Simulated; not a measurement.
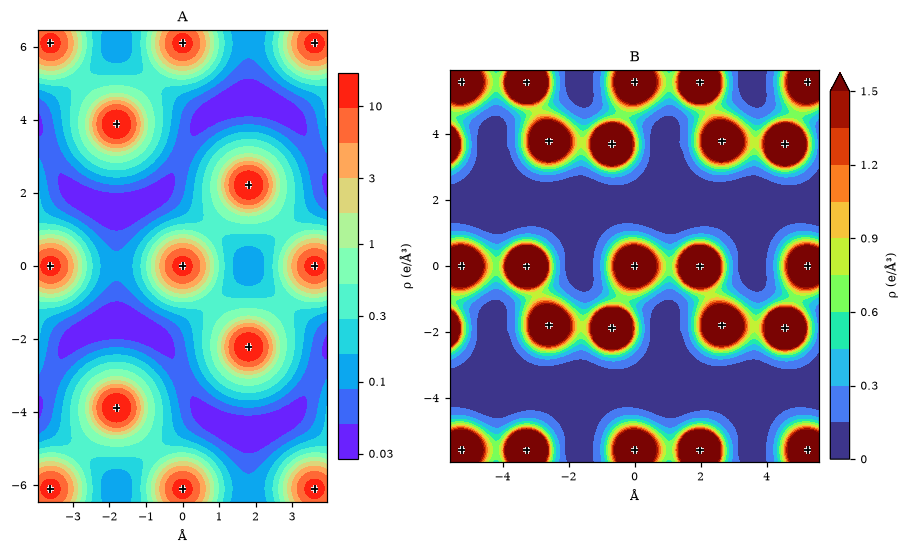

The valence charge density (pseudo) of 2 systems, each on a plane through atoms (crosses mark nuclei in the plane).

Theory: DFT PBE, scalar-relativistic, plane waves, PAW.

System 1: InTe, the (11̄0) plane of the conventional cell. Space group I4/mcm; a structure from a database of computed crystals, not necessarily the ambient phase.

```
CELL_PARAMETERS angstrom
8.62621 0.00000 0.00000
0.00000 8.62621 0.00000
0.00000 0.00000 7.23038
ATOMIC_POSITIONS crystal
In 0.00000 0.00000 0.75000
In 0.50000 0.50000 0.25000
In 0.00000 0.00000 0.25000
In 0.50000 0.50000 0.75000
In 0.50000 0.00000 0.25000
In 0.00000 0.50000 0.75000
In 0.00000 0.50000 0.25000
In 0.50000 0.00000 0.75000
Te 0.18177 0.68177 0.00000
Te 0.68177 0.18177 0.50000
Te 0.31823 0.18177 0.00000
Te 0.81823 0.68177 0.50000
Te 0.18177 0.31823 0.50000
Te 0.68177 0.81823 0.00000
Te 0.81823 0.31823 0.00000
Te 0.31823 0.81823 0.50000
```

System 2: Ga₇N₈ (cell charge −2, with a compensating background) (cell with a defect), the (011) plane of the calculation cell. Spin-polarised.

Question: Match each panel to its system.

Answer: Panel A is system 1, InTe: the plane holds In and Te. In–Te (2.86 Å): ρ is about 0.34 e/Å³ halfway. Panel B is system 2, Ga₇N₈: the plane holds Ga and N. Ga–N (1.91 Å): the density is about 0.81 e/Å³ at the midpoint.

Wall times: PBE cell relaxation (8 atoms), 86 s; PBE relaxation (15 atoms), 1.9 min. They ran on 2 threads of Intel Xeon Platinum 8488C (Sapphire Rapids). Launch command: `dft run input.yaml --threads 2 --pin off --max-ram 5120MiB --backend cpu --events-out ev --progress --plain --runs-dir out`. Each time covers all that its run computed. The hosts were shared, and the program was a development build.
